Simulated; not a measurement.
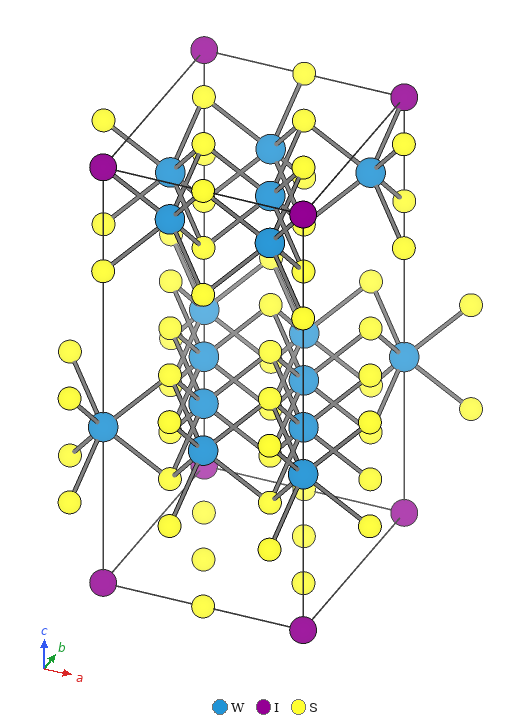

The crystal in a ball-and-stick representation, seen from a general direction. The edges of the cell (the run's own, in a reduced setting) are marked. Some neighbours outside the box are added.

Cell constants: a = 6.36 Å, b = 8.41 Å, c = 12.50 Å, α = 90.00°, β = 90.00°, γ = 100.89°.

Bonds shown: I–W up to 3.04 Å, S–W up to 3.04 Å (cut-off distances).

The composition is W12S23I.

Question: Give the coordination environment of S.

Answer: Each S has three W in a trigonal pyramidal arrangement at about 2.4 Å.

Question: What extended units do the bonds make?

Answer: The bonds build WS2 and W6S11I layers parallel to (001).

The initial geometry was a structure as deposited in the Crystallography Open Database, repeated into a supercell with a point defect put in. Earlier steps of the study may have refined or changed the cell and positions. The program was used for an electronic-structure calculation on it.

At this level of theory the cell isn't at rest (compressed, at 6 GPa and force components up to 9.8 eV/Å), so its distances can differ from those at equilibrium, the more so the softer the solid.

Cost: a run of the calculation behind this (36 atoms in its input) took 80 s of wall time on 4 threads of Arm Neoverse V2, with a peak memory of 3.2 GiB. Command: `dft run input.yaml --threads 4 --pin off --max-ram 8192MiB --backend cpu --events-out ev --progress --plain --runs-dir out`. The host was shared, so the time is rough. The program was a development build.
